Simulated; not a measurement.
## Single-point calculation, with input and output: Se

Se (P3₁21, 3 atoms in the cell), computed with DFT, r2SCAN, plane waves, PAW, no spin polarisation.

The structure derives from a Materials Project entry. The geometry comes from this level: r2scan-rvv10. It belongs to a series of runs on one base structure; here: scf.occupations = gaussian 0.5.

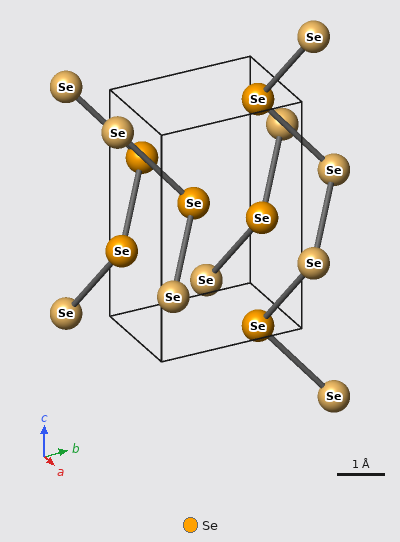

The input geometry (ball-and-stick view of the cell of the calculation, seen slightly off an axis; neighbours outside the cell are drawn fainter). Near neighbours in the crystal (not all of them lie inside the picture): Se has 2 Se at 2.39 Å.

### Input file
```yaml
crystal:
  lattice:
    - [4.2926573545, 0.0, 0.0]
    - [-2.1463286772, 3.7175503187, 0.0]
    - [0.0, 0.0, 5.0408504812]
  atoms:
    - { symbol: Se, position: [0.2284670355, 0.0, 0.3333333333] }
    - { symbol: Se, position: [0.0, 0.2284670355, 0.6666666667] }
    - { symbol: Se, position: [0.7715329645, 0.7715329645, 0.0] }
kpoints:
  mp_grid: { grid: [6, 6, 4] }
hamiltonian:
  xc: r2scan
scf:
  occupations: { method: gaussian, width: 0.5 }
  n_extra_bands: 4
output:
  forces: true
  stress: true
  eigenvalues: true
```

Command:
```bash
dft run input.yaml --threads 4 --pin off --max-ram 4608MiB --backend cpu --events-out ev --progress --plain --runs-dir out
```

### What the program printed
```
scf.n_extra_bands = 4 over 24 filled bands (N_el = 48.0): the run solves 28 bands
Engine: dft, aarch64-unknown-linux-gnu
Pseudopotentials: kind: paw
Pseudopotential: Se, paw, valence charge 16, recommended cutoff 500 eV (meta_gga), Se.paw
Functional definition: r2SCAN
  parameter k0 = 0.174
  parameter k1 = 0.065
  parameter a1 = 4.9479
  exchange = r2scan_x(k0 = k0, k1 = k1, a1 = a1)
  correlation = r2scan_c
Crystal: 3 atoms, lattice volume = 80.443 Å³
Basis set: ecut = 500 eV, 2053 PW (Γ), exchange–correlation on 128×128×160 points (64 copies of the dense FFT grid, shifted against one another)
Bands: 28, of which v1, the nominal top of the filled ones, is band 24 counted from 1 (23 counted from 0)
Symmetry: 6 space group operations
Space group: P3121 (ITA 152), of the structure as read, at distance tolerance 4.3e-5 Å
k-points: 24 of 144 (time reversal used)
Non-local potential: Se, projectors of the file, l = 0: 2, l = 1: 2, l = 2: 3, l = 3: 1
PAW form: soft (Blöchl's): semilocal exchange-correlation on the pseudo side does not see the compensation charge
PAW frozen core: Se, regenerated for the run's functional (the file was generated under x = pbe(κ = 0.804, μ = 0.2195149727645171), c = pbe(β = 0.06672455060314922))
PAW one-centre angular grid: Se, 590 points (default); XC on 160 Gauss nodes
Initial density: superposition of atomic densities (neutral atoms: chi_scale 0, normalization atom), corrected by the library's trained network
Initial wavefunctions: pseudopotential atomic-orbital guess
Functional: x = r2scan, c = r2scan; τ floored in thin density (d = 2e-4 eV/Å³)
SCF iter   1: F=—  HF=-16434.348782 eV  |F-HF|=—  |Δ(HF+E_count)|=         —  Δρ=2.93e-3  dr2=4.51e-3  dr2_τ=8.67e-3  ethr=1.77e-3  ⟨swp⟩=5.0  Hψ=2598  notcnv=0
preconditioner: auto → Resta (q_TF=auto, 2.503 Å⁻¹)  ε∞=4.0  [insulator: Δε(μ)=1.071 eV  Ē_g=10.158 eV  σ=0.500 eV  W_gap=0.86  n_scr=22 (ndim 8)  ℏωp=17.6 eV  f_vac=0.083  D(μ)=0.06/eV (n_scr^D=0)  ε∞_Penn≈4.0]
SCF iter   2: F=—  HF=-16434.357310 eV  |F-HF|=—  |Δ(HF+E_count)|=   8.53e-3  Δρ=1.88e-3  dr2=1.70e-3  dr2_τ=3.77e-5  ethr=9.39e-6  ⟨swp⟩=2.0  Hψ=1441  notcnv=0
SCF iter   3: F=—  HF=-16434.357927 eV  |F-HF|=—  |Δ(HF+E_count)|=   6.17e-4  Δρ=7.87e-4  dr2=3.21e-4  dr2_τ=6.59e-6  ethr=3.54e-6  ⟨swp⟩=2.0  Hψ=804  notcnv=0
SCF iter   4: F=—  HF=-16434.358108 eV  |F-HF|=—  |Δ(HF+E_count)|=   1.81e-4  Δρ=1.23e-4  dr2=1.30e-5  dr2_τ=3.61e-7  ethr=6.68e-7  ⟨swp⟩=2.0  Hψ=888  notcnv=0
SCF iter   5: F=—  HF=-16434.358116 eV  |F-HF|=—  |Δ(HF+E_count)|=   8.28e-6  Δρ=2.01e-5  dr2=3.55e-7  dr2_τ=8.42e-9  ethr=2.72e-8  ⟨swp⟩=2.0  Hψ=890  notcnv=0
SCF iter   6: F=-16434.358117 eV  HF=-16434.358117 eV  |F-HF|=9.06e-9  |Δ(HF+E_count)|=   2.06e-7  Δρ=3.95e-6  dr2=1.03e-8  dr2_τ=4.69e-10  ethr=2.08e-10  ⟨swp⟩=5.4  Hψ=3045  notcnv=0
SCF 1 converged in 6 iterations: F = -16434.358117 eV  dr2 = 1.03e-8
  greatest PAW one-centre occupation: 1.000 electrons in one spin orbital (limit 2), on the Se atom at site 1 (counted from 0), in its partial waves of l = 2
```

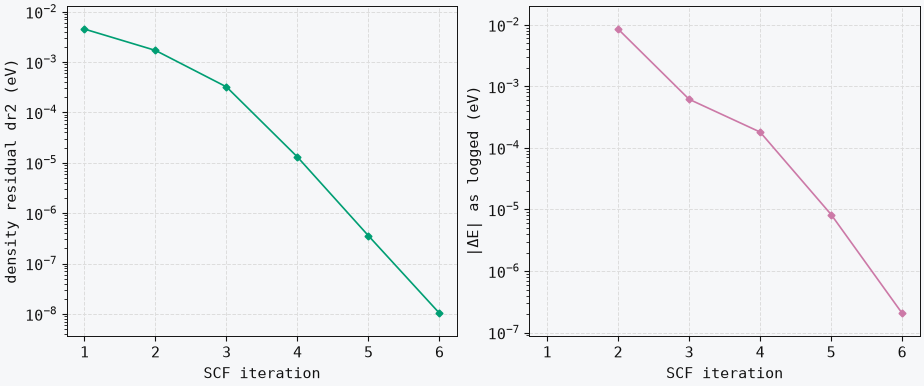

Convergence of the self-consistent field: density residual dr2 and size of the energy change against the SCF iteration. The residual falls at every step.

```
SCF converged after 6 iterations
Free energy (F): -16434.358117 eV
Harris-Foulkes:  -16434.358117 eV  (|F-HF|=9.06e-9)
Internal energy: -16434.350625 eV  (E = F + TS)
E sigma→0 (E₀):  -16434.354371 eV
Entropy (-TS):   -0.007491 eV (-2.497 meV/atom)
Fermi energy:    7.433183 eV
--- Per-component energies (eV) ---
  E_band       = -1260.025886
  E_kinetic    = 351.641976
  E_local      = -7635.409910  (includes V_loc(G=0)·N_el)
  E_nonlocal   = -1781.717399
  E_hartree    = 3744.224805
  E_xc         = -292.573482
  E_vxc        = -314.653567  (∫ρ·V_xc dr)
  E_paw        = -5777.440081  (= ΣΔE_a)
  E_vpaw       = 615.857913  (= ΣTr[D̂ρ^β])
  E_aug_tail   = -0.000617  (compensation charges beyond the density's cutoff)
  E_vtau       = 15.808504  (kinetic-family band-sum trace: ∫τ·v_τ [+ j·A + Jᵃ·Aᵃ] dr)
  E_ewald      = -5037.781607
  E_core_change = -5.294311  (= ΣΔE_core)
  E_smearing   = -0.007491  (= −TS)
  E_closure    = -0.000000  (closes the sum)
  Σ components = -16434.358117   (vs F -16434.358117, Δ=0.00e0)
--- Forces (eV/Å), atoms counted from 1 ---
  atom   1  Se    -0.04458768     0.00000000     0.00000000
  atom   2  Se     0.02229384    -0.03861407     0.00000000
  atom   3  Se     0.02229384     0.03861407     0.00000000
  max |Σ_I F_I| component: 4.16e-17 eV/Å
--- Stress (GPa, compression-positive) ---
        0.889084       0.000000       0.000000
        0.000000       0.889084      -0.000000
        0.000000      -0.000000       0.770256
  P = ⅓ Tr σ = 0.8495 GPa (8.495 kbar)
--- Band table (eV; the first three rows and the last of 24) ---
  k-point 0: bands = ["-42.3390", "-42.3390", "-42.2992", "-42.2924", "-42.2924", "-42.2468", "-42.1151", "-42.1094", "-42.1094", "-42.0611", "-42.0611", "-42.0578", "-42.0317", "-42.0062", "-42.0062", "-9.6051", "-5.3359", "-5.3359", "2.9590", "2.9590", "3.0368", "4.7643", "4.7643", "6.3766", "8.8313", "8.8313", "9.2486", "13.7600"]
  k-point 1: bands = ["-42.3526", "-42.3214", "-42.3011", "-42.2975", "-42.2833", "-42.2535", "-42.1148", "-42.1120", "-42.1069", "-42.0625", "-42.0596", "-42.0580", "-42.0284", "-42.0126", "-42.0024", "-9.3028", "-7.0372", "-3.6908", "2.2610", "3.1868", "3.3515", "4.8705", "5.1607", "5.9936", "8.4437", "8.4853", "8.7972", "13.9690"]
  k-point 2: bands = ["-42.3577", "-42.3077", "-42.3077", "-42.2993", "-42.2689", "-42.2689", "-42.1138", "-42.1138", "-42.1058", "-42.0631", "-42.0585", "-42.0585", "-42.0208", "-42.0208", "-42.0012", "-8.4196", "-8.4196", "-2.8971", "1.7912", "3.4296", "3.4296", "5.3010", "5.3010", "5.5311", "8.1767", "8.3011", "8.3011", "13.4916"]
  k-point 23: bands = ["-42.3576", "-42.3073", "-42.3073", "-42.2991", "-42.2689", "-42.2689", "-42.1139", "-42.1139", "-42.1056", "-42.0637", "-42.0582", "-42.0582", "-42.0221", "-42.0221", "-41.9991", "-7.9187", "-7.9187", "-4.2231", "0.8624", "1.6756", "1.6756", "5.6670", "6.6560", "6.6560", "7.8974", "9.7286", "9.7286", "14.0674"]
```

### Results in brief

| quantity | value |
| --- | --- |
| outcome | converged |
| space group (tolerance 0.01 Å) | P3₁21 (152) |
| electrons treated | 48 |
| free energy | −16434.3581 eV |
| Fermi energy | 7.433 eV |
| band gap | 1.07 eV |
| pressure | 0.85 GPa |
| largest force (length of the vector) | 0.045 eV/Å |
| hardware | 4 threads of Arm Neoverse N1, 16 GiB of memory available, shared host |
| wall time | 5.2 s (CPU time 20 s) |
| peak memory | 0.48 GiB |

Settings noted for this run: scf.occupations = gaussian 0.5.
